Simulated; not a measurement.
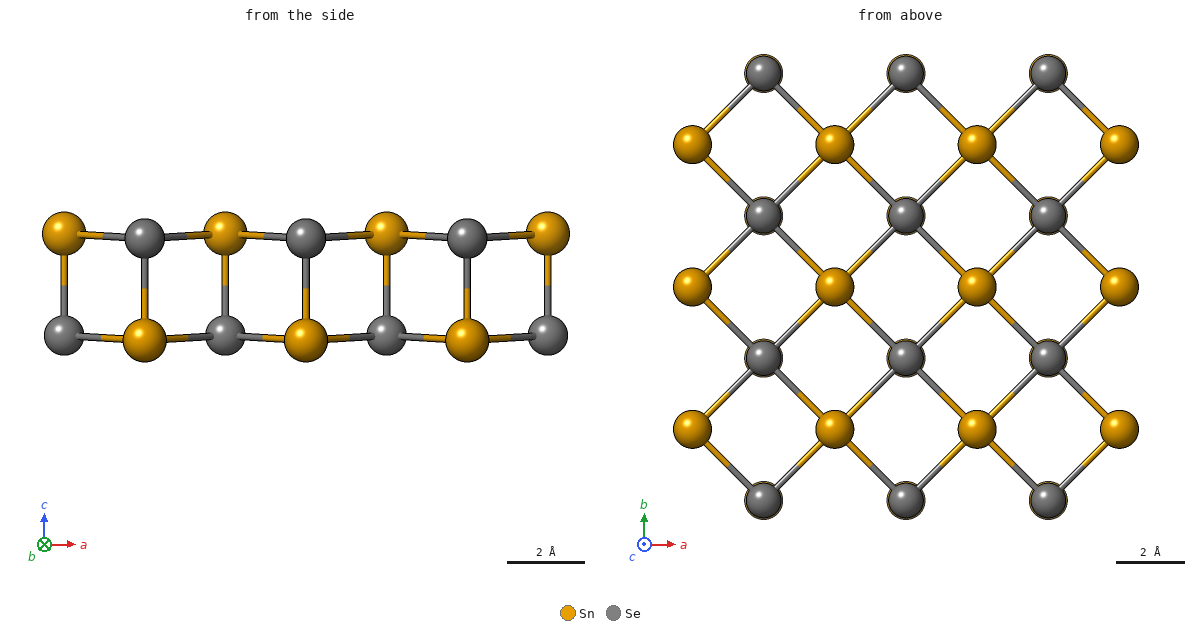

A ball-and-stick picture of a periodic sheet, seen from the side and from above. The surface normal points up in side views; the vacuum is left out. 3×3 cells are drawn in the plane, with atoms at the edges repeated.

The cell holds 2 Sn, 2 Se.

What do the upper and lower surfaces expose?

The top face ends in Se and Sn, the bottom face in Se and Sn. The two faces are alike.

What height do the atoms span?

About 2.8 Å from the lowest to the highest atom.

What is the stacking of atomic planes, top to bottom?

Two planes: SnSe / SnSe.

How are the atoms coordinated and connected?

The Sn atoms are each bonded to five Se in a distorted square pyramidal arrangement at about 2.7 to 3.0 Å. Se is coordinated by five Sn in a distorted square pyramidal arrangement at about 2.7 to 3.0 Å. The contacts within bonding distance build SnSe layers parallel to the surface.

Provenance: a structure listed in the Materials Project. The cell was then strained or its atoms displaced on purpose. It was run through an electronic-structure code as a DFT input.

Time and hardware: the r2SCAN single point behind this (4 atoms in its input) needed 20 s (wall time) on one thread of Intel Xeon 6975P-C (Granite Rapids), with a peak memory of 0.97 GiB. The host was shared, so the time is rough. The program was a development build.
